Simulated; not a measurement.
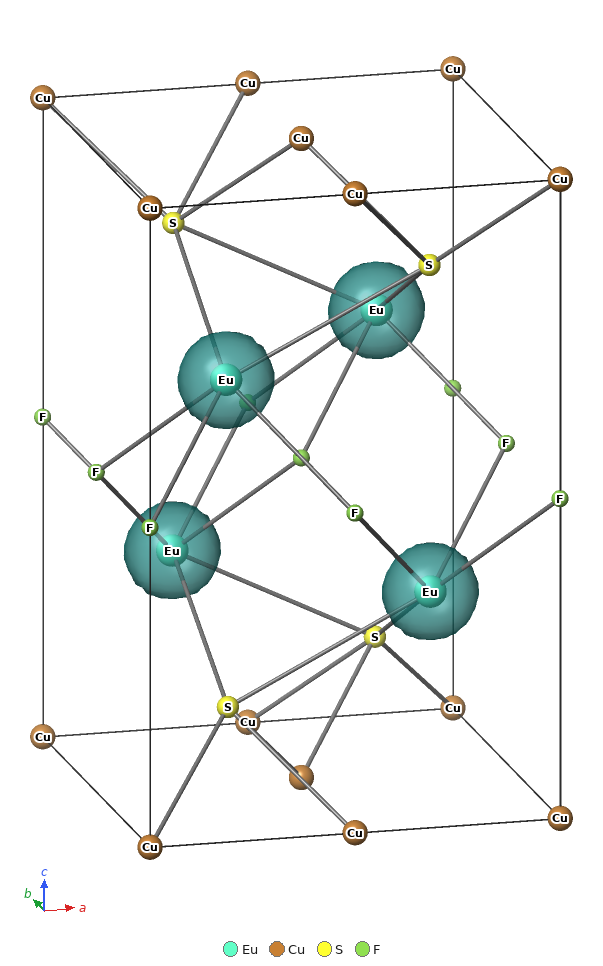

Figure 1: Eu4Cu3S4F4 (cell with a defect). Isosurface of the magnetisation density (up minus down) at +1.5 e/Å³ (teal), seen slightly off an axis. Sticks mark near contacts.

The SCF solution may not be the lowest one; Hubbard U of 4 eV on Eu f and 4 eV on Cu d only; spin-polarised.

Theory: DFT PBE+U, scalar-relativistic, plane waves, PAW.

Question: Which atoms carry the moments, and with what signs?

Answer: The spin density sits on Eu: +6.6 μB (×4) in one cell of 15 atoms, with smaller moments on other sites: S (up to −0.07 μB): parallel moments (a ferromagnetic arrangement) in this solution. The cell of the calculation (15 atoms) carries 27.0 μB of net spin moment.

Time and hardware: the PBE+U relaxation behind this (15 atoms in its input) took 7.9 min of wall time on 8 threads of Arm Neoverse V2, with a peak memory of 2.9 GiB. The host was shared, so the time is rough. The program was a development build.
